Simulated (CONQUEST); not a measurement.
Polarisation calculation of TiO

The run: polarisation calculation of TiO (32 atoms in the cell). Method and program: Kohn-Sham DFT of a periodic cell, LDA, PseudoDojo NC LDA, no spin polarisation (CONQUEST 1.3).

The structure derives from an entry of the Crystallography Open Database.

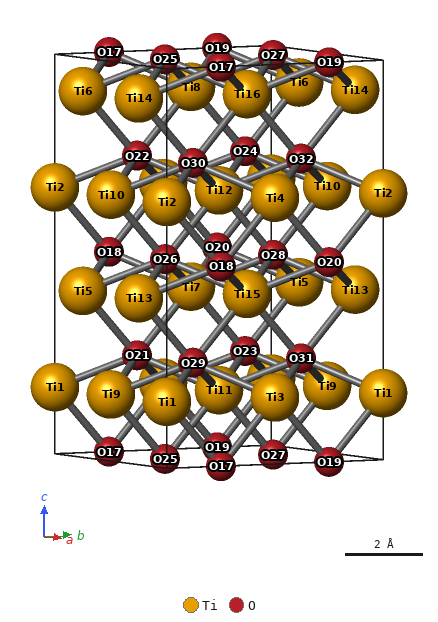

*The input geometry (ball-and-stick view of the cell of the calculation, seen at an oblique angle; atoms are numbered from 1 in the order of the input).*

Near neighbours in the crystal (not all of them lie inside the picture): Ti has 6 O at 2.38 Å; O has 6 Ti at 2.38 Å.

**The input**
```
IO.Title TiO
IO.Coordinates coords.dat
IO.FractionalAtomicCoords F
IO.Iprint 2
IO.Iprint_init 1
General.NumberOfSpecies 2
General.PseudopotentialType hamann
General.DistanceUnits A
AtomMove.TypeOfRun static
AtomMove.FullStress T
Grid.GridCutoff 150
DM.SolutionMethod diagon
Diag.MPMesh T
Diag.GammaCentred T
Diag.MPMeshX 1
Diag.MPMeshY 1
Diag.MPMeshZ 1
Diag.kT 0.00367493
minE.SCTolerance 1e-6
SC.MaxIters 100
IO.AtomChargeOutput T
General.CalcPol T
General.PolDir 0
%block ChemicalSpeciesLabel
1 47.880 Ti
2 16.000 O
%endblock
```

Machine: 1 thread of Intel Xeon @ 2.90GHz (Ice Lake), 192 GiB of memory available, shared host.

Command:
```bash
Conquest
```

**The program's output**
```
Simulation cell dimensions:     6.0620 A  x     6.4754 A  x    10.4997 A

      Atomic coordinates (A )
         Atom         X         Y         Z  Species
            1    0.0000    0.0000    3.3069        1
            2    0.0000    0.0000   13.2277        1
            3    0.0000    6.1184    3.3069        1
            4    0.0000    6.1184   13.2277        1
            5    2.8639    0.0000    8.2673        1
            6    2.8639    0.0000   18.1881        1
            7    2.8639    6.1184    8.2673        1
            8    2.8639    6.1184   18.1881        1
            9    5.7278    0.0000    3.3069        1
           10    5.7278    0.0000   13.2277        1
           11    5.7278    6.1184    3.3069        1
           12    5.7278    6.1184   13.2277        1
           13    8.5916    0.0000    8.2673        1
           14    8.5916    0.0000   18.1881        1
           15    8.5916    6.1184    8.2673        1
           16    8.5916    6.1184   18.1881        1
           17    0.0000    3.0592    0.0000        2
           18    0.0000    3.0592    9.9208        2
           19    0.0000    9.1775    0.0000        2
           20    0.0000    9.1775    9.9208        2
           21    2.8639    3.0592    4.9604        2
           22    2.8639    3.0592   14.8812        2
           23    2.8639    9.1775    4.9604        2
           24    2.8639    9.1775   14.8812        2
           25    5.7278    3.0592    0.0000        2
           26    5.7278    3.0592    9.9208        2
           27    5.7278    9.1775    0.0000        2
           28    5.7278    9.1775    9.9208        2
           29    8.5916    3.0592    4.9604        2
           30    8.5916    3.0592   14.8812        2
           31    8.5916    9.1775    4.9604        2
           32    8.5916    9.1775   14.8812        2

         Monkhorst-Pack mesh:   1 x   1 x   1 gamma-centred
        This calculation includes non-local pseudopotentials,
         with a maximum core radius of      8.12936695

    Job title: TiO
    Job to be run: static calculation

    Ground state search:
      Support functions represented with PAO basis
      1:1 PAO to SF mapping
      Non-spin-polarised electrons
      Solving for the K matrix using diagonalisation
      Using Fermi-Dirac smearing

    Integration grid size:     64 x   72 x  120

    Integration grid spacing:  0.095 A  x 0.090 A  x 0.087 A

    Number of species:  2
    --------------------------------------------------------
    |   #  mass (au)  Charge (e)  SF Rad (A )  NSF  Label  |
    --------------------------------------------------------
    |   1     47.880      12.000        4.452   10  Ti     |
    |   2     16.000       6.000        2.747    4  O      |
    --------------------------------------------------------
          SCF tolerance:                 0.00000100
          SCF iterations:               100

    LibXC version:  6. 2. 2
    Using the LDA functional Slater exchange
    Using the LDA functional Perdew & Wang

           radial cut-off to be used is taken to be max PAO cut-off radius for this species:    8.129367

           greatest ang. mom. for making density from PAOs:  2

           radial cut-off to be used is taken to be max PAO cut-off radius for this species:    4.856058

           greatest ang. mom. for making density from PAOs:  1
    Minimum blocs/proc is     8640. Maximum blocs/proc is     8640
    set_atom_dens: In set_atomic_density, electrons :     288.000000000000
 matrix_size & matrix_size_padH =          224         224

    Screened ion int: energy:    -948.328912768350 Ha

    new_SC_potl: Starting.  Tolerance:  0.10000E-05

    PulayMixSC: Starting Pulay mixing, A_up =  0.500 A_dn =  0.500
    PulayMixSC: Spin non-polarised calculation.
          Harris-Foulkes Energy            :     -1214.244960806466224 Ha
          GroundState Energy (E-(1/2)TS)   :     -1214.253016096683041 Ha
          Free Energy (E-TS)               :     -1214.261071386900085 Ha
          DFT Total Energy                 :     -1210.819679942484072 Ha
          Total number of electrons        :       288.000000000016371
    PulayMixSC: Pulay iteration     1 residual:              0.31778E-02
          Harris-Foulkes Energy            :     -1214.509851513988224 Ha
          GroundState Energy (E-(1/2)TS)   :     -1214.523000934495030 Ha
          Free Energy (E-TS)               :     -1214.536150355001837 Ha
          DFT Total Energy                 :     -1203.580862057124250 Ha
          Total number of electrons        :       288.000066432650215
    PulayMixSC: Pulay iteration     2 residual:              0.48472E-02
          Harris-Foulkes Energy            :     -1213.351254935036195 Ha
          GroundState Energy (E-(1/2)TS)   :     -1213.362231632949261 Ha
          Free Energy (E-TS)               :     -1213.373208330862326 Ha
          DFT Total Energy                 :     -1212.516535025951725 Ha
          Total number of electrons        :       288.000067267609950
    PulayMixSC: Pulay iteration     3 residual:              0.14978E-02
          Harris-Foulkes Energy            :     -1213.146357342914598 Ha
          GroundState Energy (E-(1/2)TS)   :     -1213.161602019466272 Ha
          Free Energy (E-TS)               :     -1213.176846696017947 Ha
          DFT Total Energy                 :     -1213.136035292419592 Ha
          Total number of electrons        :       288.000108762792308
    PulayMixSC: Pulay iteration     4 residual:              0.21889E-03
          Harris-Foulkes Energy            :     -1213.143121190094917 Ha
          GroundState Energy (E-(1/2)TS)   :     -1213.159130321947259 Ha
          Free Energy (E-TS)               :     -1213.175139453799375 Ha
          DFT Total Energy                 :     -1213.140277783312285 Ha
          Total number of electrons        :       288.000119454605851
    PulayMixSC: Pulay iteration     5 residual:              0.10234E-03
          Harris-Foulkes Energy            :     -1213.142956027445507 Ha
          GroundState Energy (E-(1/2)TS)   :     -1213.158745046388276 Ha
          Free Energy (E-TS)               :     -1213.174534065331045 Ha
          DFT Total Energy                 :     -1213.142899269122836 Ha
          Total number of electrons        :       288.000122993853608
    PulayMixSC: Pulay iteration     6 residual:              0.16785E-04
          Harris-Foulkes Energy            :     -1213.143033104573760 Ha
          GroundState Energy (E-(1/2)TS)   :     -1213.158775527313537 Ha
          Free Energy (E-TS)               :     -1213.174517950053314 Ha
          DFT Total Energy                 :     -1213.143028853462056 Ha
          Total number of electrons        :       288.000121952094105
    PulayMixSC: Pulay iteration     7 residual:              0.36798E-05
          Harris-Foulkes Energy            :     -1213.143050800751553 Ha
          GroundState Energy (E-(1/2)TS)   :     -1213.158784028562422 Ha
          Free Energy (E-TS)               :     -1213.174517256373065 Ha
          DFT Total Energy                 :     -1213.143050609273132 Ha
          Total number of electrons        :       288.000121398911290
    PulayMixSC: Pulay iteration     8 residual:              0.80367E-06
    PulayMixSC: Reached SCF tolerance of  0.80367E-06 after      8 iterations
      | Number of electrons      =       288.000121
      |* band energy as 2Tr[K.H] =      -276.955758100325056 Ha
      |  screened ion-ion energy =      -948.328912768349824 Ha
      |  Ha correction           =       -13.734120417954527 Ha
      |  XC correction           =        25.875191427399916 Ha
      | GS Energy as E-(1/2)TS   =     -1213.158784028562422 Ha
      | Free Energy as E-TS      =     -1213.174517256373065 Ha
      |* Harris-Foulkes energy   =     -1213.143050800751553 Ha
      |* DFT total energy        =     -1213.143050609273132 Ha
      |  estimated accuracy      =        -0.000000191478421 Ha

      ========================================================

                    Bulk Polarization
                    ==================

WARNING: This system may be metallic: please take care with polarisation

    Direction:  1
    Total polarisation:        0.411868999907E-02 e / Bohr^2
    Quantum of polarisation:   0.411868999907E-02 e / Bohr^2
    Total polarisation:        0.235649885673E+00 C / m^2
    Direction:  2
    Total polarisation:        0.439901330301E-02 e / Bohr^2
    Quantum of polarisation:   0.439956536127E-02 e / Bohr^2
    Total polarisation:        0.251688517990E+00 C / m^2
    Direction:  3
    Total polarisation:        0.110190427237E-02 e / Bohr^2
    Quantum of polarisation:   0.713378033937E-02 e / Bohr^2
    Total polarisation:        0.630451954056E-01 C / m^2

    force: Forces on atoms (Ha/A )
    force:  Atom   X              Y              Z
    force:     1   0.0000000006  -0.0000000000  -0.0006008893
    force:     2   0.0000000000  -0.0000000000  -0.0006011169
    force:     3   0.0000000016   0.0000000000  -0.0006008913
    force:     4   0.0000000015   0.0000000000  -0.0006011164
    force:     5  -0.0000000007  -0.0000000000  -0.0006008723
    force:     6  -0.0000000008  -0.0000000000  -0.0006011372
    force:     7  -0.0000000013   0.0000000000  -0.0006008727
    force:     8  -0.0000000015   0.0000000000  -0.0006011405
    force:     9  -0.0000000006  -0.0000000000  -0.0006008913
    force:    10  -0.0000000000  -0.0000000000  -0.0006011174
    force:    11  -0.0000000016   0.0000000000  -0.0006008912
    force:    12  -0.0000000015   0.0000000000  -0.0006011150
    force:    13   0.0000000007  -0.0000000000  -0.0006008757
    force:    14   0.0000000008  -0.0000000000  -0.0006011380
    force:    15   0.0000000013   0.0000000000  -0.0006008732
    force:    16   0.0000000015   0.0000000000  -0.0006011368
    force:    17   0.0000000011   0.0000000048  -0.0009903102
    force:    18  -0.0000000028   0.0000000041  -0.0009902970
    force:    19   0.0000000011  -0.0000000048  -0.0009903102
    force:    20  -0.0000000028  -0.0000000041  -0.0009902970
    force:    21   0.0000000017   0.0000000045  -0.0009903823
    force:    22   0.0000000001   0.0000000102  -0.0009902032
    force:    23   0.0000000017  -0.0000000045  -0.0009903823
    force:    24   0.0000000001  -0.0000000102  -0.0009902032
    force:    25  -0.0000000011  -0.0000000021  -0.0009903082
    force:    26   0.0000000028  -0.0000000023  -0.0009902978
    force:    27  -0.0000000011   0.0000000021  -0.0009903082
    force:    28   0.0000000028   0.0000000023  -0.0009902978
    force:    29  -0.0000000017  -0.0000000062  -0.0009903782
    force:    30  -0.0000000001  -0.0000000041  -0.0009902062
    force:    31  -0.0000000017   0.0000000062  -0.0009903782
    force:    32  -0.0000000001   0.0000000041  -0.0009902062

    force: Maximum force :        0.00099038(Ha/A ) on atom        23 in z direction
    force: Force Residual:        0.00081911 Ha/A
    force: Total stress:         43.58000700     0.00000000     0.00000000 GPa
                             0.00000000    55.80107795     0.00000000
                             0.00000000     0.00000000    35.80835664
    force: Average pressure:    -45.06314720 GPa

    force: Finished force
    get_E_and_F: Change in energy during last step of electronic optimisation: -0.17696E-04

    BIBLIOGRAPHY: Please consider citing the following references in the conquest.bib file

    CONQUEST:         Bowler2002pt, Miyazaki2004, Nakata2020
    Basis:            Bowler2019
    DM:               Bowler:2006xr
    Pseudopotentials: Hamann2013, Bowler2019
    XC references from LibXC:
      P. A. M. Dirac.,  Math. Proc. Cambridge Philos. Soc. 26, 376 (1930)

    Warnings written to file Conquest_warnings; please check
```

**File coords.dat**
```
    6.0620000000     0.0000000000     0.0000000000
    0.0000000000     6.4754000000     0.0000000000
    0.0000000000     0.0000000000    10.4996919960
32
  0.0000000000   0.0000000000   1.7499486695 1 T T T
  0.0000000000   0.0000000000   6.9997946675 1 T T T
  0.0000000000   3.2377000000   1.7499486695 1 T T T
  0.0000000000   3.2377000000   6.9997946675 1 T T T
  1.5155000000   0.0000000000   4.3748716685 1 T T T
  1.5155000000   0.0000000000   9.6247176665 1 T T T
  1.5155000000   3.2377000000   4.3748716685 1 T T T
  1.5155000000   3.2377000000   9.6247176665 1 T T T
  3.0310000000   0.0000000000   1.7499486695 1 T T T
  3.0310000000   0.0000000000   6.9997946675 1 T T T
  3.0310000000   3.2377000000   1.7499486695 1 T T T
  3.0310000000   3.2377000000   6.9997946675 1 T T T
  4.5465000000   0.0000000000   4.3748716685 1 T T T
  4.5465000000   0.0000000000   9.6247176665 1 T T T
  4.5465000000   3.2377000000   4.3748716685 1 T T T
  4.5465000000   3.2377000000   9.6247176665 1 T T T
  0.0000000000   1.6188500000   0.0000000000 2 T T T
  0.0000000000   1.6188500000   5.2498459980 2 T T T
  0.0000000000   4.8565500000   0.0000000000 2 T T T
  0.0000000000   4.8565500000   5.2498459980 2 T T T
  1.5155000000   1.6188500000   2.6249229990 2 T T T
  1.5155000000   1.6188500000   7.8747689970 2 T T T
  1.5155000000   4.8565500000   2.6249229990 2 T T T
  1.5155000000   4.8565500000   7.8747689970 2 T T T
  3.0310000000   1.6188500000   0.0000000000 2 T T T
  3.0310000000   1.6188500000   5.2498459980 2 T T T
  3.0310000000   4.8565500000   0.0000000000 2 T T T
  3.0310000000   4.8565500000   5.2498459980 2 T T T
  4.5465000000   1.6188500000   2.6249229990 2 T T T
  4.5465000000   1.6188500000   7.8747689970 2 T T T
  4.5465000000   4.8565500000   2.6249229990 2 T T T
  4.5465000000   4.8565500000   7.8747689970 2 T T T
```

**Summary**

| quantity | value |
| --- | --- |
| outcome | converged |
| space group (tolerance 0.01 Å) | P-6m2 (187) |
| electrons treated | 288 |
| free energy | −33012.1604 eV |
| Fermi energy of the self-consistent step | −4.851 eV |
| gap on the k-point mesh | 0.08 eV |
| pressure | −45.06 GPa |
| largest force (length of the vector) | 0.027 eV/Å |
| wall time | 3.1 min |
| peak memory | 3.2 GiB |

**Remarks**

The settings depart from the standard set-up of this series, which can bear on the numbers. Further notes kept with the run: buildK: This system may be metallic: please take care with polarisation. Points of doubt noted for this run: output prints bohr positions as angstrom; small atomic basis.
